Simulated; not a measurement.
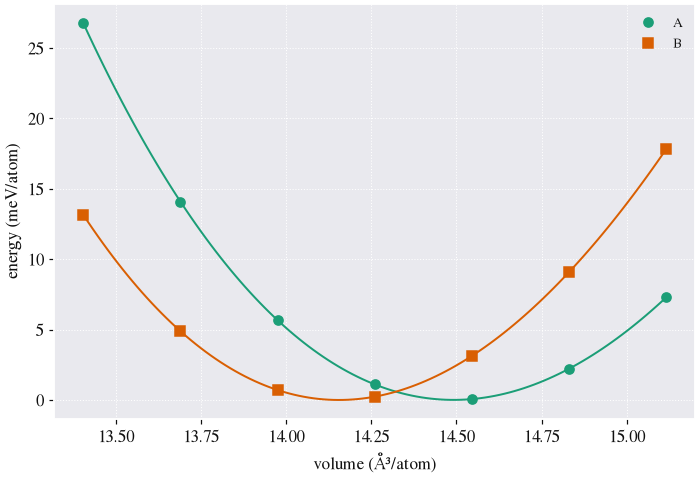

The figure compares two calculations of the energy against volume, each curve from its own zero. The first is for BeS, space group F-43m (No. 216).

The cell holds 2 atoms.

Method: plane-wave DFT, no spin polarisation; energies at scaled volumes of the given cell, shape and fractions fixed, counted from the fit's minimum, third-order Birch-Murnaghan fit. Level: PBEsol.

- k mesh: 9×9×9
- occupations: Fermi–Dirac
- smearing width: 0.05 eV
- potentials: built-in PAW
- wave cutoff: 420 eV
- density cutoff: 1680 eV

In the second, the level changes from PBEsol to PBE.

Question: Which of A and B is the second calculation, and what did the change do?

Answer: A. The equilibrium volume rises from 14.15 to 14.49 Å³/atom (+2.4 %) and the bulk modulus falls from 97.2 to 92.9 GPa (−4.4 %).

V0 and the bulk modulus come from third-order Birch–Murnaghan fits.

Timing: 16 timed runs behind this (inputs of 2 atoms) took 0.87 to 8.1 s of wall time each (median 1.1 s), on one thread of Intel Xeon at 2.3 GHz. The hosts were shared, and the program was a development build.
